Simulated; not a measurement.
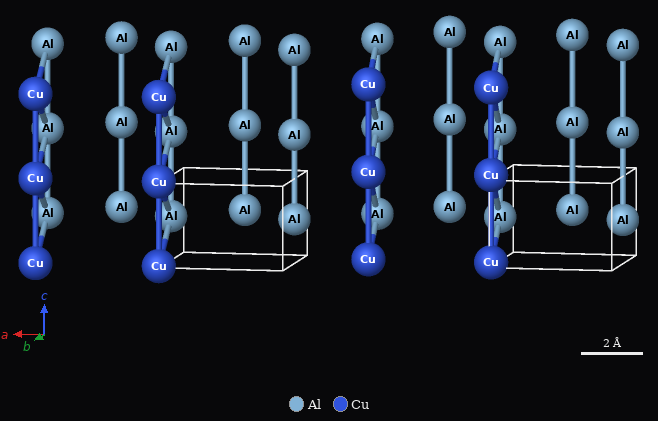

Two geometries of crystalline Al2Cu (set up in P1), drawn at one scale. One is the start of a relaxation, the other its converged end. Style: ball-and-stick. Shown: the cell of the calculation, repeated 2 × 1 × 3 with one cell outlined, from a free direction.

Theory: DFT r2SCAN, scalar-relativistic, plane waves, PAW. Set-up: plane-wave cutoff 500 eV; k-point mesh 6 × 6 × 8; occupations gaussian; smearing width 0.1 eV; no spin polarisation; cell and atoms relaxed; force threshold 0.005 eV/Å; at most 100 steps.

Q: Which geometry has the lower energy?

A: The left one is the relaxed one. Case: cure: more steps. The energy falls by 0.247 eV per cell of the calculation in 4 accepted moves (5 points after the start). The largest force component goes from 1.3 to 0.00012 eV/Å. The pressure goes from 0.31 to 0.00 GPa. At 1 point the geometry stayed and the basis and grid were re-selected for the new cell (energy shift of 0.1 meV per cell of the calculation at most each time). The largest move relative to the cell is that of the Cu atom, 0.16 Å along [1 2 −3]. By element the largest moves are Cu 0.16 Å, Al 0.09 Å. Cell: a 4.105 → 4.129 Å (+0.6 %), b 4.105 → 4.128 Å (+0.6 %), c 2.891 → 2.798 Å (−3.2 %). Volume −2.1 %. Some distances before and after: Al–Cu 2.748 → 2.494 Å, Al–Cu 2.276 → 2.494 Å, Al–Cu 2.696 → 2.494 Å, Al–Cu 2.337 → 2.494 Å. Among the angles between lasting bonds that change: Cu–Al–Cu 168.7° → 180.0°, Cu–Al–Cu 103.2° → 111.7°, Cu–Al–Cu 172.1° → 180.0°. The space group (tolerance 0.01 Å) goes from P1 (No. 1) to P4/mmm (No. 123).

The r2SCAN cell relaxation behind this (3 atoms in its input) took 1.7 min of wall time on one thread of Intel Xeon Platinum 8375C (Ice Lake), with a peak memory of 0.64 GiB. The command was `dft run input.yaml --threads 1 --pin off --max-ram 2560MiB --backend cpu --events-out ev --progress --plain --runs-dir out`. The host was shared, and the program was a development build.
